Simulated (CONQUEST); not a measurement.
**GaP: 7 runs along one coordinate**

System: GaP (F-43m, 4 atoms in the cell).
Method: Kohn-Sham DFT of a periodic cell, PBEsol, PseudoDojo NC PBEsol, no spin polarisation (CONQUEST 1.3).

The 7 runs differ only in the geometry, by an even scaling of the cell at fixed fractional positions. The structure derives from an entry of the Crystallography Open Database.

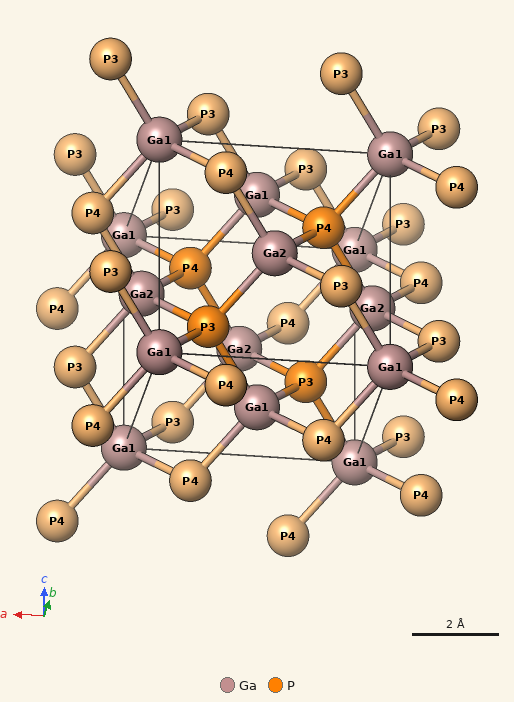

Figure 1. The structure of run 4 (ball-and-stick view of the cell 2 times as large as that of the calculation, set on its symmetry axes, seen at an oblique angle; neighbours outside the cell are drawn fainter; atoms are numbered from 1 in the order of the input). An atom can appear more than once, as a periodic image.

**Input of run 4**
```
IO.Title GaP
IO.Coordinates coords.dat
IO.FractionalAtomicCoords T
IO.Iprint 2
IO.Iprint_init 1
General.NumberOfSpecies 2
General.PseudopotentialType hamann
AtomMove.TypeOfRun static
AtomMove.FullStress T
Grid.PointsAlongX 36
Grid.PointsAlongY 36
Grid.PointsAlongZ 60
DM.SolutionMethod diagon
Diag.MPMesh T
Diag.GammaCentred T
Diag.MPMeshX 7
Diag.MPMeshY 7
Diag.MPMeshZ 5
Diag.kT 0.00183747
minE.SCTolerance 1e-6
SC.MaxIters 100
IO.AtomChargeOutput T
%block ChemicalSpeciesLabel
1 69.720 Ga
2 30.970 P
%endblock
```

Command:
```bash
OMP_NUM_THREADS=1 Conquest
```

Lattice vectors (Å) and fractional positions of run 4:
```
   3.854086    0.000000    0.000000
   0.000000    3.854086    0.000000
   0.000000    0.000000    5.450500
Ga  0.000000  0.000000  0.000000
Ga  0.500000  0.500000  0.500000
P   0.000000  0.500000  0.250000
P   0.500000  0.000000  0.750000
```

Run 2 has the same physical settings and fractional positions; its lattice vectors (Å) are:
```
   3.801997    0.000000    0.000000
   0.000000    3.801997    0.000000
   0.000000    0.000000    5.376836
```

**Results, with one run withheld**

| run | volume per atom (Å³) | free energy per atom, from the lowest run given (meV) | pressure (GPa) | gap on the mesh (eV) |
| --- | --- | --- | --- | --- |
| 1 | 19.026 | 24.96 | 6.48 | 1.31 |
| 2 | 19.431 | ? | ? | ? |
| 3 | 19.836 | 3.47 | 2.23 | 1.39 |
| 4 | 20.240 | 0.00 | 0.44 | 1.42 |
| 5 | 20.645 | 1.14 | −1.32 | 1.46 |
| 6 | 21.050 | 6.52 | −2.75 | 1.49 |
| 7 | 21.455 | 15.17 | −4.07 | 1.32 |

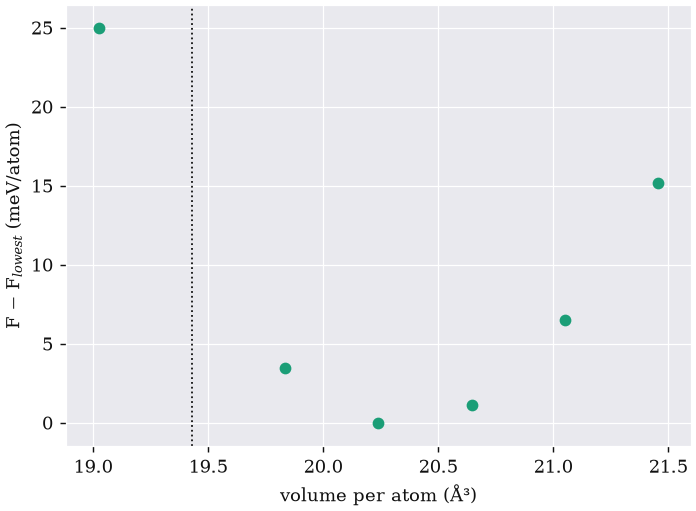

Figure 2. Free energy per atom of the runs given; the dotted line marks run 2.

Fit the runs given and predict run 2.

A cubic polynomial in V^(−2/3) (the Birch–Murnaghan form), fitted to the 6 runs given, misses them by at most 0.14 meV per atom. With x = V^(−2/3) − 0.13416 Å⁻², it reads F = −0.023336 − 91.855 x + 6.8144e+05 x² − 1.0663e+06 x³ (meV per atom). At run 2 it gives 11.52 meV per atom, and the run itself gives 11.58. The slope of the fit gives a pressure −dF/dV of 4.24 GPa there, and the run prints 4.20 GPa. The fit has its minimum at 20.335 Å³ per atom, where V d²F/dV² gives 86 GPa: the bulk modulus at this level, since symmetry fixes the shape and the positions. The gap on the mesh lies between 1.31 eV (run 1) and 1.49 eV (run 6); run 2 has 1.35 eV. These are gaps of this functional on this mesh, which can miss the band edges; they aren't the measured gap.

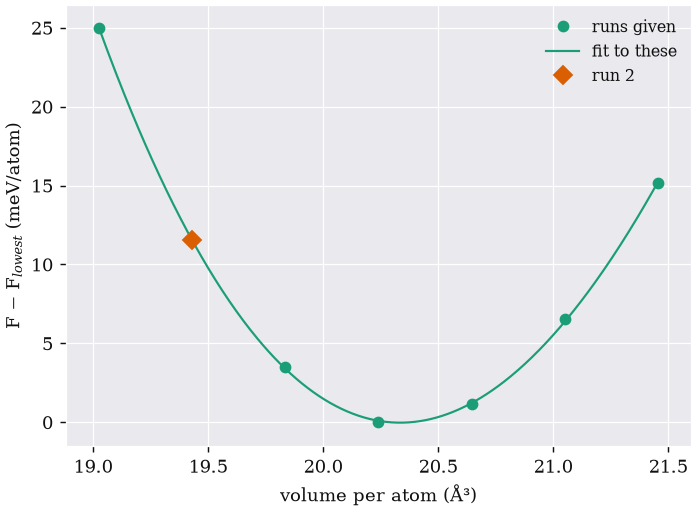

Figure 3. The fit and the withheld run.

**Some lines of the output (run 2)**
```
[...]
    Job title: GaP
      Using Fermi-Dirac smearing
          DFT Total Energy                 :      -166.546171370267132 Ha
          DFT Total Energy                 :      -166.569737539061606 Ha
          DFT Total Energy                 :      -166.569969455611471 Ha
          Free Energy (E-TS)               :      -166.569990793563051 Ha
          DFT Total Energy                 :      -166.569989318105513 Ha
          Free Energy (E-TS)               :      -166.569989786192394 Ha
          DFT Total Energy                 :      -166.569989703781516 Ha
          Free Energy (E-TS)               :      -166.569989746181705 Ha
          DFT Total Energy                 :      -166.569989713595334 Ha
      | Free Energy as E-TS      =      -166.569989746181705 Ha
      |* DFT total energy        =      -166.569989713595334 Ha
    force: Average pressure:      4.19568783 GPa
```

Notes: With a small basis of atomic orbitals these values can differ much from converged plane-wave results.

Run times: 7 timed runs behind this (PBEsol equation of state) took 78 to 87 s of wall time each (median 81 s), on one thread of Intel Xeon Platinum 8259CL (Skylake/Cascade Lake). The hosts were shared with other jobs, which can slow a run.
